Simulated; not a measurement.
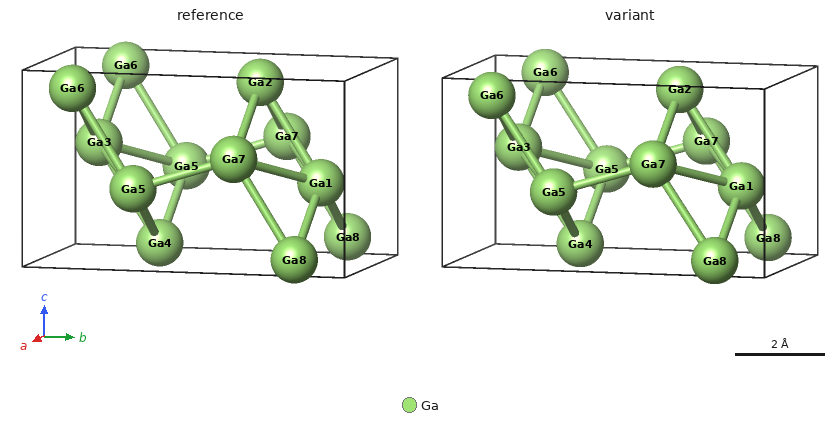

Left: a crystal of Ga (set up in Cmce). Right: the same structure after one change, at the same scale. Style: ball-and-stick. Shown: the cell of the calculation, slightly off an axis.

Method: DFT PBEsol, scalar-relativistic, plane waves, PAW. Settings: plane-wave cutoff 420 eV; k-point mesh 8 × 6 × 8; occupations gaussian; smearing width 0.1 eV; no spin polarisation.

Question: What distinguishes the right structure from the left one?

Answer: Strain along c alone, −4.0 %, is applied. The other axes are held and the atoms relaxed.

Question: What does the change do?

Answer: It costs 10.0 meV per atom. The pressure goes from 0.0 to 2.8 GPa. The principal stresses (compression positive) are 4.2 GPa along c, 2.8 GPa along a, 1.4 GPa along b. Both are metals. The drawn cell changes as follows: a unchanged at 4.472 Å, b unchanged at 7.594 Å, c 4.492 → 4.312 Å (−4.0 %); the volume changes by −4.0 %. The largest moves relative to the cell, 0.013 Å, are those of 8 atoms (Ga1, Ga2, Ga3, Ga4 and others). Ga6 goes along [0 −3 1]. Among the bonded contacts that change: Ga–Ga 2.661 → 2.600 Å, Ga–Ga 2.485 → 2.451 Å, Ga–Ga 2.691 → 2.661 Å. The space group stays Cmce (No. 64).

Wall times with 8 atoms in the input, where recorded: PBEsol single point, 54 s; PBEsol relaxation, 2.1 min. They ran on one thread of Arm Neoverse V2. Launch command: `dft run input.yaml --threads 1 --pin off --max-ram 2560MiB --backend cpu --events-out ev --progress --plain --runs-dir out`. The times give a sense of scale, and aren't a controlled comparison. The hosts were shared, and the program was a development build.
